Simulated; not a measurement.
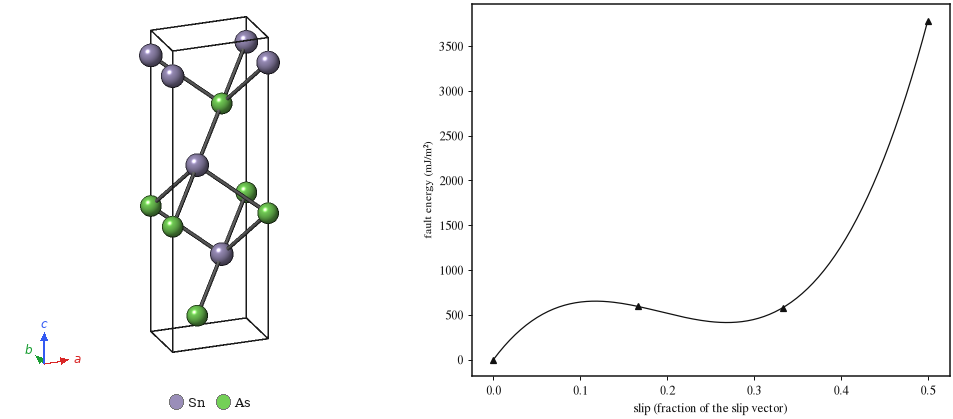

Plotted: fault energy against slip for SnAs, space group Fm-3m (No. 225). The cell is drawn beside the plot.

Starting cell:
```xyz
6
Lattice="2.8565 -2.8565 0.0000 2.8565 0.0000 -2.8565 5.7130 5.7130 5.7130" Properties=species:S:1:pos:R:3 pbc="T T T"
Sn    5.2368    2.3803    2.3803
Sn    5.2368   -0.4762   -0.4762
Sn    8.0933    2.3803    5.2368
As    8.0933    2.3803    2.3803
As    5.2368   -0.4762    2.3803
As    2.3803   -0.4762   -0.4762
```

Calculation: rigid slide of a crystal across a plane by tilting cell vector c, one fault a cell, unrelaxed, by plane-wave density functional theory with PAW datasets, free energies less that of the undisturbed cell; scalar-relativistic. Level: PBEsol, no spin polarisation.

```csv
setting,value
wave cutoff,420 eV
k mesh,17×17×6
occupations,Gaussian
smearing width,0.15 eV
k shift,"(0, 0, 0) (mesh steps)"
start,relaxed
height of the cut,0 (fraction of cell vector c)
slip vector,"(1, 1) (multiples of cell vectors a and b)"
```

From this curve and the settings, what does the calculation give for the shear traction at the same points?

The shear traction goes from 0.00 GPa at slip 0.0000 to 81.93 GPa at 0.5000, not monotonically, with a low of −0.03 GPa at 0.3333.

```csv
slip (fraction of the slip vector),shear traction (GPa)
0.0000,0.00
0.1667,3.74
0.3333,-0.03
0.5000,81.93
```

Run times: 4 of the runs behind this (PBEsol single point; inputs of 6 atoms) needed 47 s to 2.9 min of wall time each, on 2 threads of Arm Neoverse V2. Launch command: `dft run input.yaml --threads 2 --pin off --max-ram 5120MiB --backend cpu --events-out ev --progress --plain --runs-dir out`. The hosts were shared, and the program was a development build.
